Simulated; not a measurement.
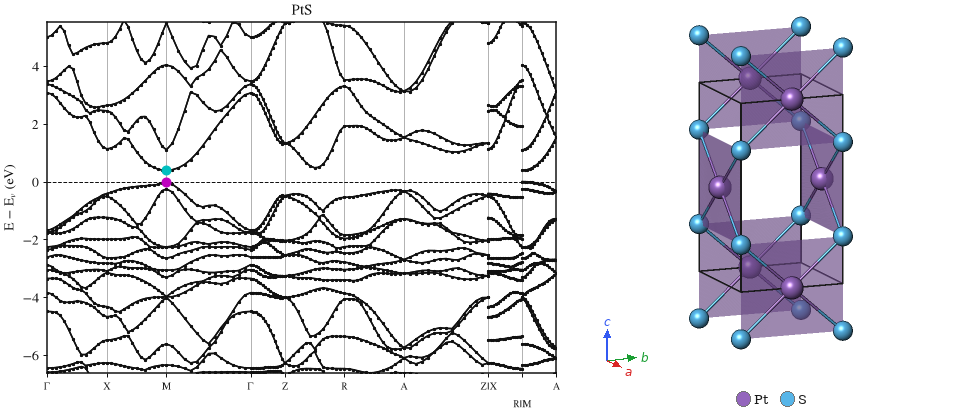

Band structure of PtS, space group P4_2/mmc (No. 131), 4 atoms in the cell (a = 3.494 Å, c = 6.116 Å (tetragonal axes)), beside the structure. Computed with an electronic-structure code: PBE, built-in PAW, spin-orbit coupling, no magnetisation, 6×6×4 k mesh, 420 eV cutoff. Energies are counted from the top of the valence band.

A semiconductor. The gap along this path is 0.39 eV and direct: both edges lie at M. The top valence band spans 1.7 eV and the lowest conduction band 2.7 eV. The direct gaps are 2.46 eV at R, 1.86 eV at A and 0.39 eV at M.

LDA, GGA and most meta-GGA functionals understate gaps. The cell comes from a database of computed structures, and whether it is the stable form of this composition wasn't checked.

A run of the PBE band structure with spin-orbit coupling behind this (4 atoms in its input) took 85 s of wall time on one thread of Intel Xeon at 2.3 GHz, with a peak memory of 0.75 GiB. The host was shared with other jobs. The program was a development build.
